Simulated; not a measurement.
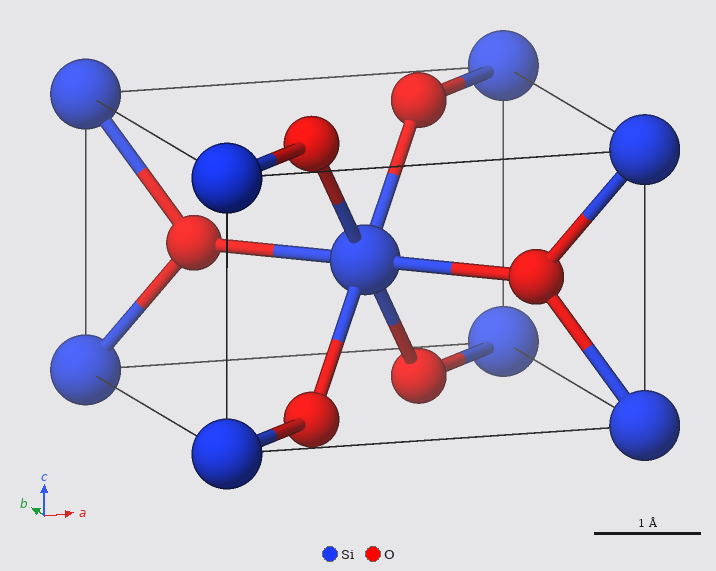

The figure gives a ball-and-stick picture of the atoms, viewed slightly off an axis. Atoms at the boundary of the simulation cell (the box) are drawn once for each face, edge or corner they touch.

This input was run:
```yaml
crystal:
  lattice:
    - [4.1946331548, 0.0, 0.0]
    - [0.0, 4.1946331548, 0.0]
    - [0.0, 0.0, 2.6784528709]
  atoms:
    - { symbol: Si, position: [0.0, 0.0, 0.0] }
    - { symbol: Si, position: [0.5, 0.5, 0.5] }
    - { symbol: O, position: [0.3060615391, 0.3060615391, 0.0] }
    - { symbol: O, position: [0.1939384609, 0.8060615391, 0.5] }
    - { symbol: O, position: [0.6939384609, 0.6939384609, 0.0] }
    - { symbol: O, position: [0.8060615391, 0.1939384609, 0.5] }
kpoints:
  mp_grid: { grid: [6, 6, 8] }
hamiltonian:
  xc: pbesol
scf:
  occupations: { method: fixed }
phonons:
  method: dfpt
  dielectric: true
  qpoints: [[0, 0, 0]]
  rigid_motions: translations
```
Run as:
```sh
dft run input.yaml --threads 2 --pin off --max-ram 18432MiB --backend cpu --events-out ev --progress --plain --runs-dir out
```

Calculation details: DFT, PBEsol, plane waves, PAW; a basis cut at 420 eV, a 6×6×8 grid in reciprocal space, no spin polarisation.

Question: What is the electronic character?

Answer: An insulator at this level, with a gap of 5.35 eV, direct.

Question: What is the mean of the ε∞ tensor's diagonal?

Answer: ε∞ averages 3.5.

The structure comes from a structure as deposited in the Crystallography Open Database. Earlier steps of the study may have refined or changed the cell and positions. The program was used for an electronic-structure calculation on it.

The PBEsol phonon run behind this took 46 s on 2 threads of AMD EPYC 7R13 (Zen 3), with a peak memory of 1 GiB. The host was shared, so the time is rough. The program was a development build.
